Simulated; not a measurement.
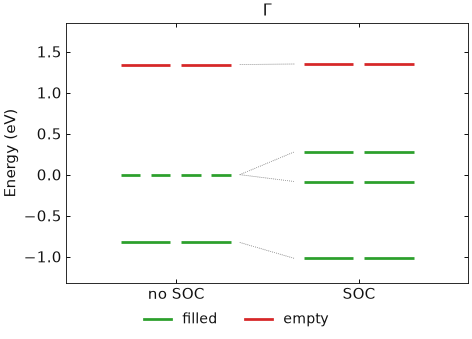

Levels at Γ, each bar one state with spin counted. Zero is the valence top without spin-orbit coupling, and the two sets are aligned on the mean of the six top valence states at Γ.

System: AgI, space group P4/nmm (No. 129), 4 atoms in the cell, relaxed with r2SCAN+rVV10; a = 4.395 Å, c = 6.431 Å (tetragonal axes). Run without spin-orbit coupling: PBE, built-in PAW set, 6×6×4 k mesh, 420 eV cutoff, Fermi-Dirac smearing of 0.02 eV. Run with it: PBE, built-in PAW set, 6×6×4 k mesh, 420 eV cutoff, fixed occupations. Neither carries moments.

> How does spin-orbit coupling change the valence top at Γ?

Without it a twofold level lies 0.827 eV above a single one. The coupling mixes them into three pairs, the lower two 0.364 and 1.302 eV under the top one.

> What happens to the direct gaps?

The vertical gap goes from 1.34 to 1.07 eV at Γ.

> And the smallest gap over all k points computed?

It narrows from 1.34 eV (valence top at Γ, conduction bottom at Γ) to 1.07 eV.

LDA, GGA and most meta-GGA functionals understate gaps. The usual form of AgI is wurtzite or zincblende.

Time and hardware: of two timed runs behind this (inputs of 4 atoms), the shorter needed 3 s of wall time and the longer 49 s, on 2 to 4 threads of AMD EPYC 7R43 (Zen 3) or Arm Neoverse V1. Among them: PBE single point, 3 s on 4 threads. The hosts were shared, so the times are rough. The program was a development build.
